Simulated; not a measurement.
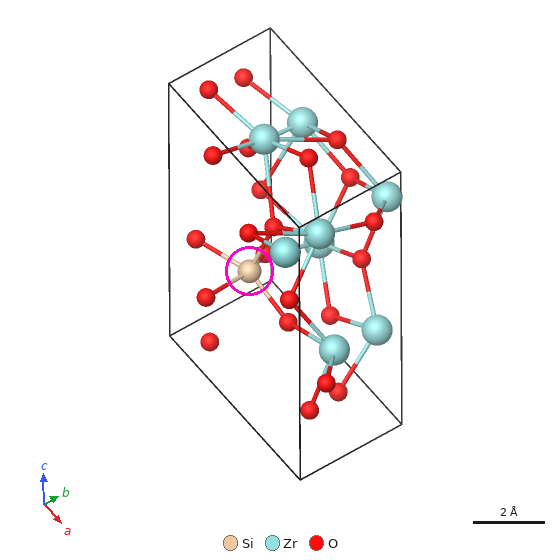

The image is a ball-and-stick drawing of a crystal, viewed slightly off an axis. The frame is the supercell; atoms at its boundary are shown with their periodic copies. The host is ZrO₂, in a cell of 24 sites, and the cell is neutral. A ring marks the defect's site.

Question: Name the defect and give its surroundings.

Answer: Silicon on a zirconium site (a substitutional impurity). It is bonded to five O at about 1.7 to 1.9 Å. Some metal-metal contacts may not be counted.

The atoms were relaxed in the host's cell with the program, DFT PBE, scalar-relativistic, plane waves, PAW.

Timing: the PBE relaxation behind this (24 atoms in its input) took 23 s on 8 threads of Arm Neoverse V2, with a peak memory of 0.85 GiB. The machine was shared with other jobs. The program was a development build.
